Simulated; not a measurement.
System: CoPtO₂, space group R-3m (No. 166).

Structure:
```yaml
crystal:
  lattice:
    - [6.11888, -2.80858, 0.01063]
    - [6.11888, 2.80858, 0.01063]
    - [-1.30102, 0.00000, 4.69367]
  atoms:
    - { symbol: Co, position: [0.25008, 0.74992, 0.00000] }
    - { symbol: Co, position: [0.50008, 0.49992, 0.50000] }
    - { symbol: Co, position: [0.75008, 0.24992, 0.00000] }
    - { symbol: Co, position: [0.00008, 0.99992, 0.50000] }
    - { symbol: Pt, position: [0.50008, 0.99992, 0.50000] }
    - { symbol: Pt, position: [0.75008, 0.74992, 0.00000] }
    - { symbol: Pt, position: [0.00008, 0.49992, 0.50000] }
    - { symbol: Pt, position: [0.25008, 0.24992, 0.00000] }
    - { symbol: O, position: [0.16843, 0.66827, 0.61233] }
    - { symbol: O, position: [0.41843, 0.41827, 0.11233] }
    - { symbol: O, position: [0.66843, 0.16827, 0.61233] }
    - { symbol: O, position: [0.91843, 0.91827, 0.11233] }
    - { symbol: O, position: [0.33173, 0.83157, 0.38767] }
    - { symbol: O, position: [0.58173, 0.58157, 0.88767] }
    - { symbol: O, position: [0.83173, 0.33157, 0.38767] }
    - { symbol: O, position: [0.08173, 0.08157, 0.88767] }
```

Input of one of the runs behind the figure:
```
crystal:
  lattice:
    - [6.1163817683, -2.8196905889, 0.0203470948]
    - [6.1163817683, 2.8196905889, 0.0203470948]
    - [-1.2929979725, 0.0, 4.6723673407]
  atoms:
    - { symbol: Co, position: [0.2500865745, 0.7499134255, 0.0] }
    - { symbol: Co, position: [0.5000867994, 0.4999132006, 0.5] }
    - { symbol: Co, position: [0.7500872193, 0.2499127807, 0.0] }
    - { symbol: Co, position: [8.74205e-05, 0.9999125795, 0.5] }
    - { symbol: Pt, position: [0.5000619935, -6.16949e-05, 0.499995606] }
    - { symbol: Pt, position: [0.7500799057, 0.7499198946, 0.9999990259] }
    - { symbol: Pt, position: [1.0000616949, 0.4999380065, 0.500004394] }
    - { symbol: Pt, position: [0.2500801054, 0.2499200943, 9.741e-07] }
    - { symbol: O, position: [0.1684273019, 0.6682509252, 0.6116694048] }
    - { symbol: O, position: [0.4184265487, 0.4182523823, 0.1116698176] }
    - { symbol: O, position: [0.6684267651, 0.1682521102, 0.6116696824] }
    - { symbol: O, position: [0.9184265701, 0.9182514812, 0.1116693052] }
    - { symbol: O, position: [0.3317490748, 0.8315726981, 0.3883305952] }
    - { symbol: O, position: [0.5817476177, 0.5815734513, 0.8883301824] }
    - { symbol: O, position: [0.8317478898, 0.3315732349, 0.3883303176] }
    - { symbol: O, position: [0.0817485188, 0.0815734299, 0.8883306948] }
basis:
  ecutwfc: 420
kpoints:
  mp_grid: { grid: [8, 8, 8] }
hamiltonian:
  xc: pbesol
scf:
  occupations: { method: gaussian, width: 0.1 }
output:
  forces: true
  stress: true
  eigenvalues: true
  write_density: true
  write_potential: true
  elf: true
  volumetric_format: npy
relax:
  adjacent_minimum: "off"
  f_tol: 0.005
  max_steps: 80
  cell: { stress_tol: 0.05 }
```

Launched with:
```bash
dft run input.yaml --threads 4 --pin off --max-ram 10240MiB --backend cpu --events-out ev --progress --plain --runs-dir out
```

Method: third-order Birch-Murnaghan fit to density functional energies at scaled volumes of the given relaxed cell, shape and atoms relaxed at each volume (as far as symmetry leaves them free); energies count from the fitted minimum; plane waves with PAW datasets, Γ-centred k mesh. Level: PBEsol, no spin polarisation.

wave cutoff 420 eV; k mesh 8×8×8; occupations Gaussian; smearing width 0.1 eV.

Describe the result: the energy above the minimum and pressure against volume. The volume takes the values 8.877, 9.180, 9.482, 9.785, 10.088, 10.390, 10.693, 11.096 Å³/atom.

A third-order Birch–Murnaghan fit gives V0 = 10.09 Å³/atom, B0 = 259 GPa and B′ = 4.8. The energy above the minimum is 150.6 meV/atom at volume 8.877 Å³/atom and 67.8 meV/atom at 11.096 Å³/atom; the lowest computed point is at volume 10.088 Å³/atom (0.0 meV/atom). The pressure falls from 45.14 GPa at volume 8.877 Å³/atom to −19.60 GPa at 11.096 Å³/atom, and changes sign near 10.09 Å³/atom. The solid is metallic at every point.

| volume (Å³/atom) | energy above the minimum (meV/atom) | pressure (GPa) |
| --- | --- | --- |
| 8.877 | 150.6 | 45.14 |
| 9.180 | 79.4 | 30.73 |
| 9.482 | 33.1 | 18.64 |
| 9.785 | 7.8 | 8.51 |
| 10.088 | 0.0 | 0.00 |
| 10.390 | 7.0 | −7.15 |
| 10.693 | 26.3 | −13.13 |
| 11.096 | 67.8 | −19.60 |

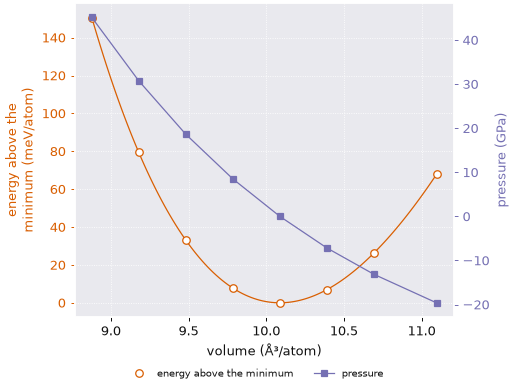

Caveats: no spin polarisation, a magnetic state may lie lower; structure snapped to symmetry.

Wall-clock times with 16 atoms in the input, where recorded: PBEsol fixed-volume relaxation (7 runs), 81 s to 1.7 min each; PBEsol cell relaxation, 4.5 min. They ran on 4 threads of Intel Xeon 6975P-C (Granite Rapids). Each time covers all that its run computed. The hosts were shared, and the program was a development build.
